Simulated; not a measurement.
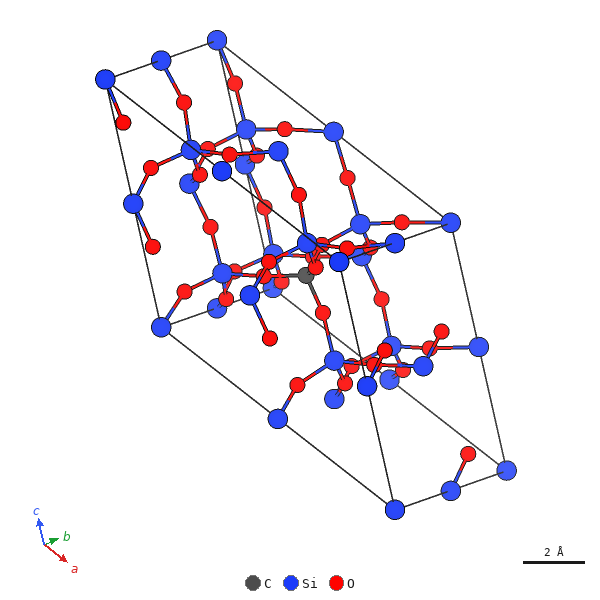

The figure gives a ball-and-stick picture of the atoms, viewed slightly off an axis. The edges of the supercell are marked. The host is SiO2, in a cell of 48 sites, and the cell is neutral.

How does this supercell depart from the perfect host?

Answer. Carbon on a silicon site (a substitutional impurity). It is bonded to four O in a tetrahedral arrangement at about 1.4 Å.

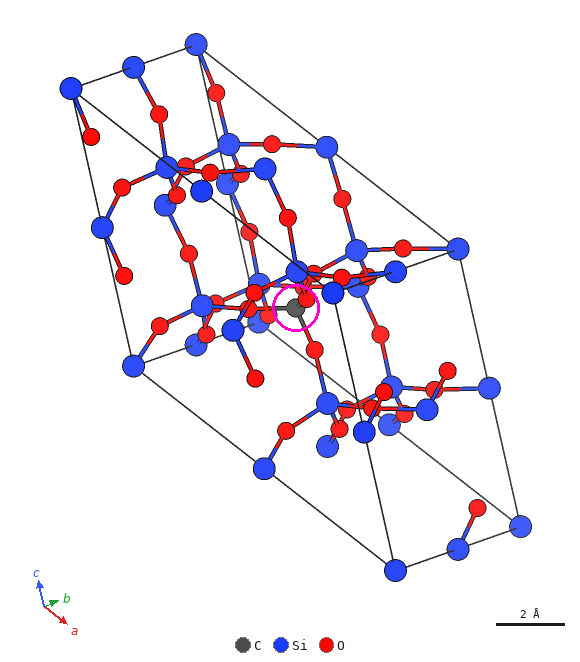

The same cell with a ring at the defect's site.

The atoms were relaxed in the host's cell with DFT PBE, scalar-relativistic, plane waves, PAW.

The PBE relaxation behind this (48 atoms in its input) needed 87 s on 8 threads of Intel Xeon at 2.5 GHz (Skylake/Cascade Lake), with a peak memory of 2.7 GiB. The machine was shared with other jobs. The program was a development build.
